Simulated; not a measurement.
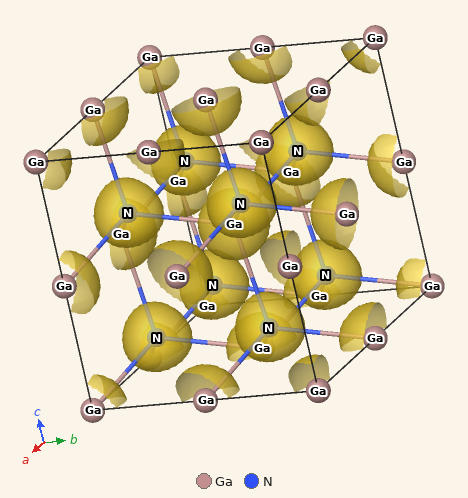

Figure 1: GaN. Isosurface of the valence pseudo-density at 1.5 e/Å³ (yellow), seen slightly off an axis. Sticks mark near contacts.

Space group F-43m; a cell that goes back to a database of computed crystals (as listed there, or changed since), not necessarily the ambient phase.

The calculation used an electronic-structure code, DFT PBE, scalar-relativistic, plane waves, PAW.

Core electrons are frozen (PAW), and the valence fields are smoothed inside the atomic spheres.

### What does this surface tell about the bonding?

At this value the density breaks into separate islands; it holds about 60 % of the electrons treated as valence (semicore included). It bridges none of the near contacts. It is pinched off along the sampled Ga–N (1.97 Å) contacts. On the grid the lowest density along these lines, outside the cores, is 0.7 e/Å³ (Ga–N, 1.97 Å).

A run of the PBE single point behind this (16 atoms in its input) took 2.4 s of wall time on 4 threads of Arm Neoverse V1, with a peak memory of 0.58 GiB. The host was shared, so the time is rough. The program was a development build.
